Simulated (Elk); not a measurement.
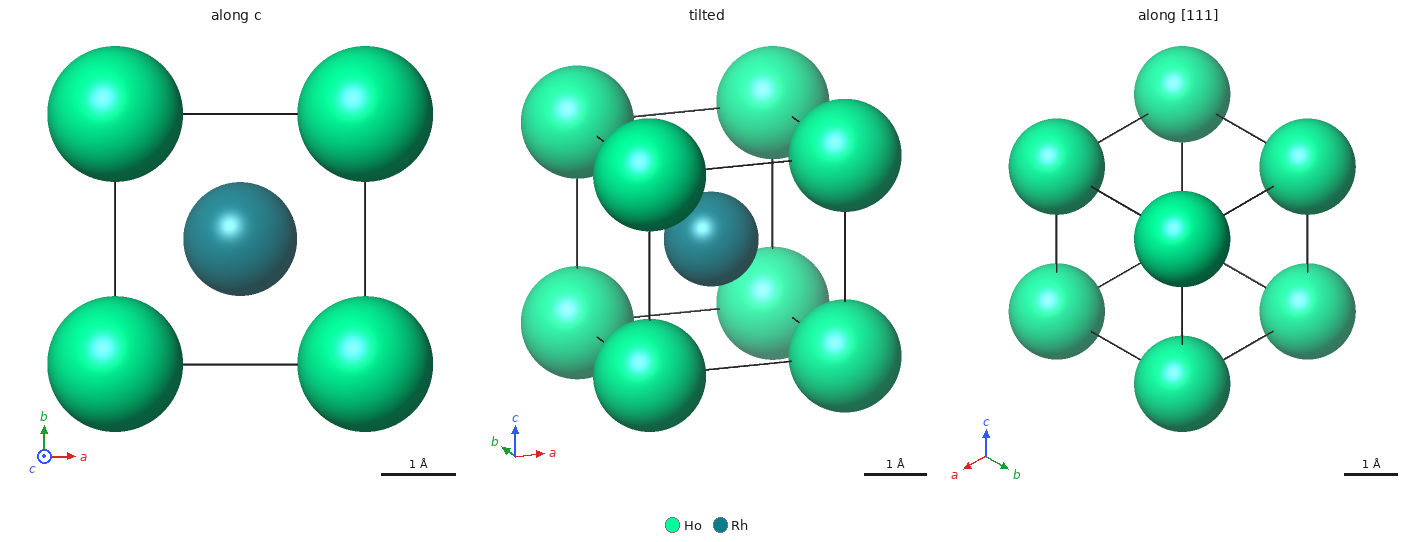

This spheres-only model is shown along the c axis, slightly off an axis and along [111]. One conventional unit cell is framed, with atoms on its boundary repeated. Cell: a = 3.410 Å, b = 3.410 Å, c = 3.410 Å, α = 90.00°, β = 90.00°, γ = 90.00°.

Write a short crystallographic description.

Chemical formula HoRh. The symmetry is that of Pm-3m (No. 221), on a primitive cubic lattice. Type of structure: caesium chloride (CsCl, B2) type. With Z = 1, the cell contains 1 Ho, 1 Rh. The coordination shell of Ho holds eight Rh in a cubic arrangement at about 3.0 Å. About every Rh there are eight Ho in a cubic arrangement at about 3.0 Å.

The cell started as a structure as deposited in the Crystallography Open Database. The cell was then strained or its atoms displaced on purpose. An electronic-structure calculation with Elk was run on it.

Cost: the Elk run behind this (2 atoms in its input) needed 16 min on one thread of Intel Xeon Platinum 8259CL (Skylake/Cascade Lake). Command: `OMP_NUM_THREADS=1 elk`. The host was shared with other jobs, which can slow a run.
